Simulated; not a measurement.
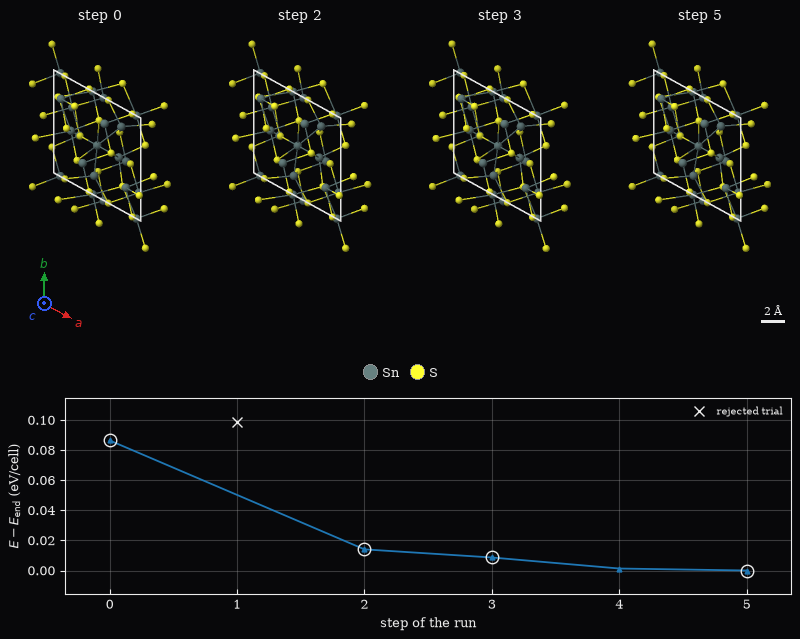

Frames of a relaxation of a defect cell of composition Sn₁₇S₁₆ (cell charge +1), marked on the history of the run. A ball-and-stick model of the cell of the calculation (origin shifted), seen along the c axis.

Case: Sn interstitial, charge +1, atoms relaxed at the host's cell.

Method: DFT PBE, scalar-relativistic, plane waves, PAW. Set-up: plane-wave cutoff 420 eV; k-point mesh 2 × 2 × 2; occupations gaussian; smearing width 0.01 eV; collinear spin; atoms relaxed in a fixed cell; force threshold 0.025 eV/Å; at most 45 steps.

Question: What happens along the run?

Answer: After 4 accepted moves (5 points after the start) the energy has fallen by 86.4 meV per cell of the calculation. The largest force component goes from 0.3 to 0.021 eV/Å. The line search rejected the trial step at point 1 of the run, counted from 0. A Sn atom moves most: 0.15 Å along [2 0 1]. Largest moves by element: Sn 0.15 Å, S 0.14 Å. The cell stays as it was. Among the contacts that change: S–Sn 3.263 → 3.158 Å, S–Sn 3.132 → 3.036 Å, S–Sn 2.926 → 3.014 Å, S–Sn 2.668 → 2.602 Å. Bond angles that change, for instance: S–Sn–Sn 143.6° → 138.0°, Sn–Sn–Sn 90.1° → 95.3°, Sn–S–Sn 107.0° → 111.9°. The program noted that the starting moments weren't kept. Cost: 5 min on 4 threads of Arm Neoverse V1 (shared host), peak memory 4.2 GiB. From step 0 to 2: a Sn atom moves most (0.09 Å), energy −72.4 meV per cell of the calculation. From step 2 to 3: an S atom moves most (0.10 Å), energy −5.4 meV per cell of the calculation. From step 3 to 5: Sn atoms move most (0.05 Å), energy −8.6 meV per cell of the calculation.

```tsv
step	E − E(0), meV/atom	largest force component, eV/Å	note
0	0.00	0.3047	
1	0.38	0.2714	rejected
2	-2.19	0.0605	
3	-2.36	0.0895	
4	-2.58	0.0274	
5	-2.62	0.0213
```

Limits of the set-up: the cell is charged, on a uniform background, and energies carry no finite-size correction.
